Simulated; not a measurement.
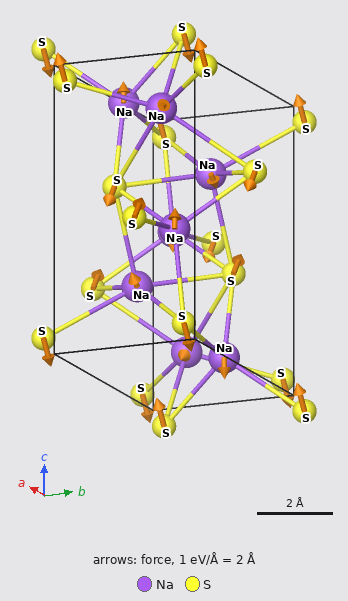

Starting geometry of a crystal of Na₂S (set up in Pnma) with the computed forces as orange arrows. Style: ball-and-stick. Shown: the cell of the calculation, from a free direction.

These are results of DFT, PBE, plane-wave PAW, default files, scalar-relativistic, not measurements. (plane-wave cutoff 420 eV; k-point mesh 4 × 7 × 4; occupations fermi dirac; smearing width 0.02 eV; no spin polarisation; atoms relaxed in a fixed cell; force threshold 0.02 eV/Å; at most 60 steps)

What follows when this structure is relaxed?

It isn't relaxed: the largest force vector, on S atoms, is 0.43 eV/Å. The final displacements follow the starting forces only in part (cosine between the two patterns 0.75). The largest moves, 0.092 Å, are those of Na atoms. Largest moves by element: Na 0.092 Å, S 0.034 Å. The lattice vectors keep their values. Some distances before and after: Na–Na 3.035 → 3.124 Å, Na–S 2.859 → 2.784 Å, Na–S 2.769 → 2.826 Å, Na–S 2.555 → 2.610 Å. Among the angles between lasting bonds that change: S–Na–S 159.9° → 156.3°, S–Na–S 96.2° → 93.6°, S–Na–S 99.4° → 101.5°. The space group stays Pnma (No. 62). The energy falls by 7.8 meV per atom in 2 accepted moves (3 points after the start). Largest force component: 0.34 eV/Å at the start, 0.012 eV/Å at the end. 1 step only repeated the SCF at the same geometry.

Time and hardware: a run of the calculation behind this (12 atoms in its input) took 59 s of wall time on one thread of Intel Xeon Platinum 8488C (Sapphire Rapids). Command: `dft run input.yaml --threads 1 --pin off --max-ram 2560MiB --backend cpu --events-out ev --progress --plain --runs-dir out`. The host was shared with other jobs. The program was a development build.
